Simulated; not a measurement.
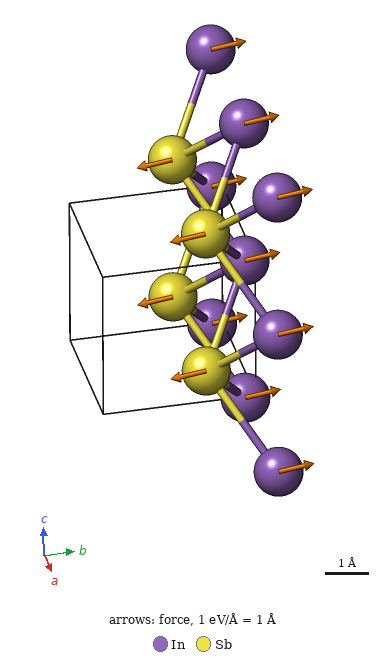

Starting geometry of solid InSb (set up in P1) with the computed forces as orange arrows. The picture is a ball-and-stick view of the cell of the calculation, repeated 2 × 1 × 2 with one cell outlined, seen from a free direction.

Case: all atoms moved at random, sigma 0.25 Å for each component, cell strained at random, sigma 0.01; relaxed back.

Method: DFT LDA, scalar-relativistic, plane waves, PAW. (plane-wave cutoff 420 eV; k-point mesh 10 × 10 × 10; occupations gaussian; smearing width 0.15 eV; no spin polarisation; cell and atoms relaxed; force threshold 0.01 eV/Å; at most 80 steps)

### What follows when this structure is relaxed?

It isn't relaxed: the largest force vector, on In atoms, is 0.87 eV/Å. The atoms end up moving mostly along the starting forces (cosine between the two patterns 1.00). After 6 accepted moves (8 points after the start) the energy has fallen by 124 meV per atom. The largest force component goes from 0.85 to 0.00056 eV/Å. The pressure goes from 5.16 to 0.00 GPa. The line search rejected the trial step at point 6 of the run, counted from 0. The SCF was repeated once at an unchanged geometry on a basis and grid sized afresh for the cell, which shifted the energy by 0.2 meV per atom at most. The largest moves relative to the cell, 0.23 Å, are those of In and Sb atoms. By element the largest moves are In 0.23 Å, Sb 0.23 Å. Cell: a 3.660 → 3.896 Å (+6.4 %), b 3.680 → 3.348 Å (−9.0 %), c 3.672 → 3.889 Å (+5.9 %), α 88.4° → 90.0°, β 91.2° → 90.0°, γ 89.3° → 90.0°. Volume +2.7 %. Among the contacts that change: In–Sb 2.859 → 3.220 Å, In–Sb 3.580 → 3.222 Å, In–In 3.680 → 3.348 Å, In–Sb 3.554 → 3.223 Å. Bond angles that change, for instance: Sb–In–Sb 163.2° → 179.9°, In–Sb–In 163.2° → 179.9°, Sb–In–Sb 164.3° → 179.9°. The space group (tolerance 0.01 Å) goes from P1 (No. 1) to P4/mmm (No. 123). Cost: 5.9 min on 1 thread of Intel(R) Xeon(R) Platinum 8259CL CPU @ 2.50GHz (Skylake/Cascade Lake), on a shared host, peak memory 0.81 GiB.
